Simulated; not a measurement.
```yaml
crystal:
  lattice:
    - [5.07972, 0.00000, 0.00000]
    - [-2.53986, 4.39916, 0.00000]
    - [0.00000, 0.00000, 5.55901]
  atoms:
    - { symbol: Si, position: [0.50000, 0.00000, 0.00000] }
    - { symbol: Si, position: [0.50000, 0.50000, 0.33333] }
    - { symbol: Si, position: [0.00000, 0.50000, 0.66667] }
    - { symbol: O, position: [0.41546, 0.20773, 0.16667] }
    - { symbol: O, position: [0.20773, 0.41546, 0.50000] }
    - { symbol: O, position: [0.79227, 0.20773, 0.83333] }
    - { symbol: O, position: [0.58454, 0.79227, 0.16667] }
    - { symbol: O, position: [0.79227, 0.58454, 0.50000] }
    - { symbol: O, position: [0.20773, 0.79227, 0.83333] }
```

Space group P6₂22.

All numbers below come from DFT PBEsol, scalar-relativistic, plane waves, PAW.

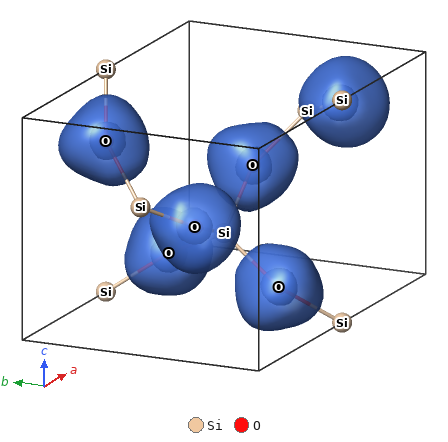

SiO₂. Isosurface of the electron localisation function at 0.7 (blue), seen at an oblique angle. Core shells and regions of very low density are left out. Sticks mark near contacts.

Core electrons are frozen (PAW), and the valence fields are smoothed inside the atomic spheres.

Question: What do the ELF domains correspond to?

Answer: The surface consists of six regions on O in which the atom's valence shell and bonds are merged, counted in one cell of 9 atoms. Any copies at cell faces, edges or corners count once.

Values along the shortest contacts:
Si–O (1.62 Å): the ELF peaks at about 0.85 between the atoms (a polar covalent bond).

A run of the PBEsol cell relaxation behind this (9 atoms in its input) needed 20 s on 2 threads of Arm Neoverse V1, with a peak memory of 0.38 GiB. The command was `dft run input.yaml --threads 2 --pin off --max-ram 5120MiB --backend cpu --events-out ev --progress --plain --runs-dir out`. The host was shared with other jobs. The program was a development build.
